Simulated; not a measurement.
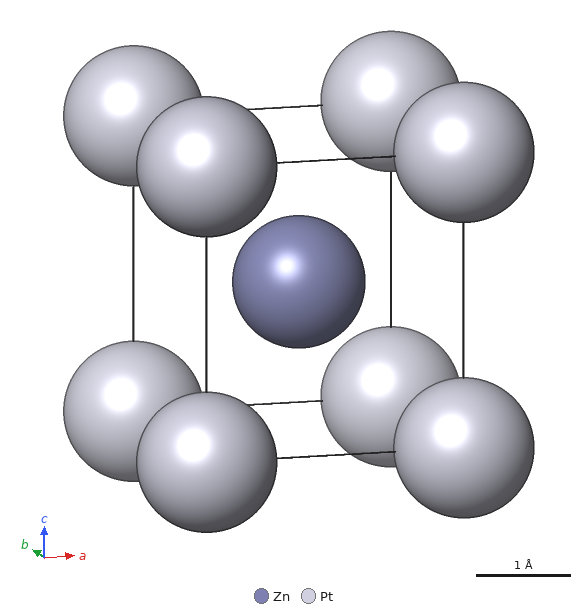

Structure drawing (spheres-only), viewed slightly off an axis. The conventional unit cell is drawn as a box.

**Find the formula by counting the atoms in the cell.**

ZnPt. The cell holds 1 Zn, 1 Pt, counting shared atoms by their share.

**To which lattice type does it belong?**

Primitive tetragonal.

**Name the space group.**

P4/mmm (No. 123), with Zn on 1d and Pt on 1a.

The initial geometry was a structure as deposited in the Crystallography Open Database. The cell was then strained or its atoms displaced on purpose. The program was used for an electronic-structure calculation on it.

At this level of theory the run's own cell isn't at rest (compressed, at 12 GPa), so its distances can differ from those at equilibrium, the more so the softer the solid.

Time and hardware: the PBEsol single point behind this (2 atoms in its input) needed 11 s of wall time on one thread of Arm Neoverse V1, with a peak memory of 0.43 GiB. The host was shared with other jobs. The program was a development build.
